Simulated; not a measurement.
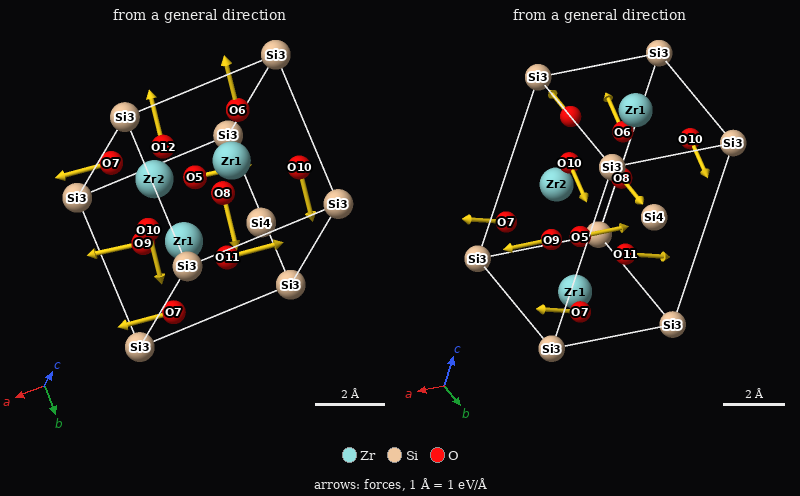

We look at a spheres-only model of the crystal from two general directions. The lines enclose the cell (the run's own, in a reduced setting); boundary atoms appear with their images. The arrows are the computed forces on the atoms.

System: ZrSiO4. Setup: unnamed code, DFT, PAW plane waves, r2SCAN; a kinetic-energy cutoff of 500 eV, k-points about 0.31 Å⁻¹ apart, Fermi-Dirac smearing of 0.1 eV, no spin polarisation.

Question: Has this structure been optimised to equilibrium?

Answer: No. The atoms still feel forces of up to about 1.4 eV/Å, far above a usual threshold of 0.01 to 0.03 eV/Å.

About the cell: it is a structure as deposited in the Crystallography Open Database, scaled to 103.3 % of the listed volume, and it is unrelaxed. It went into a calculation with the program.

The run behind this (12 atoms in its input) took 2.6 min on one thread (processor not recorded). Launch command: `dft run input.yaml --threads 1 --pin off --max-ram 2560MiB --backend cpu --events-out ev --progress --plain --runs-dir out`. The program was a development build.
